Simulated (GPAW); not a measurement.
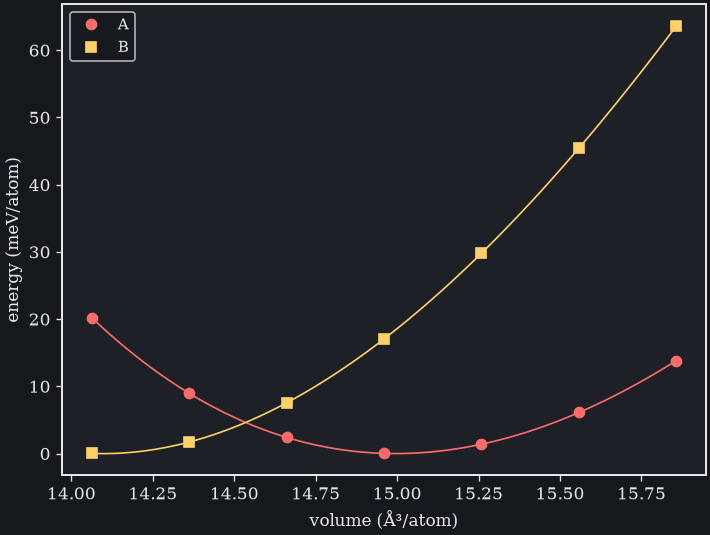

The figure compares two calculations of the energy against volume, each curve from its own zero. The first is for Al₂Cu, space group I4/mcm (No. 140).

The cell holds 6 atoms.

Computed with GPAW 26.7.0: PAW DFT in plane waves, on a grid or in atomic orbitals, no spin polarisation; energies at scaled volumes of the given cell, shape and fractions fixed, counted from the fit's minimum, third-order Birch-Murnaghan fit. Level: PBE.

- k mesh: 6×6×6
- occupations: Fermi–Dirac
- smearing width: 0.05 eV
- potentials: GPAW PAW data sets (gpaw data 1.2.1)
- wave cutoff: 600 eV
- program settings: basis pw

In the second, the level changes from PBE to LDA.

Which of A and B is the second calculation, and what did the change do?

B. The equilibrium volume falls from 14.99 to 14.10 Å³/atom (−5.9 %) and the bulk modulus rises from 99.2 to 116.2 GPa (+17 %). As usual, the local density approximation binds more tightly than this gradient-corrected functional.

For PBE, limits of the calculation: the atomic fractions, and in a volume scan the shape, are frozen while scaling, which makes layered, chain and framework solids too stiff.

For LDA, limits of the calculation: the fit and the printed pressures may not fully agree, or the minimum may lie near the end of the range; the atomic fractions, and in a volume scan the shape, are frozen while scaling, which makes layered, chain and framework solids too stiff.

V0 and the bulk modulus come from third-order Birch–Murnaghan fits.

Wall time of the runs with 6 atoms in the input: PBE equation of state, 13 min; LDA equation of state, 13 min. They ran on one thread of Arm Neoverse V1. The times give a sense of scale, and aren't a controlled comparison. The hosts were shared with other jobs.
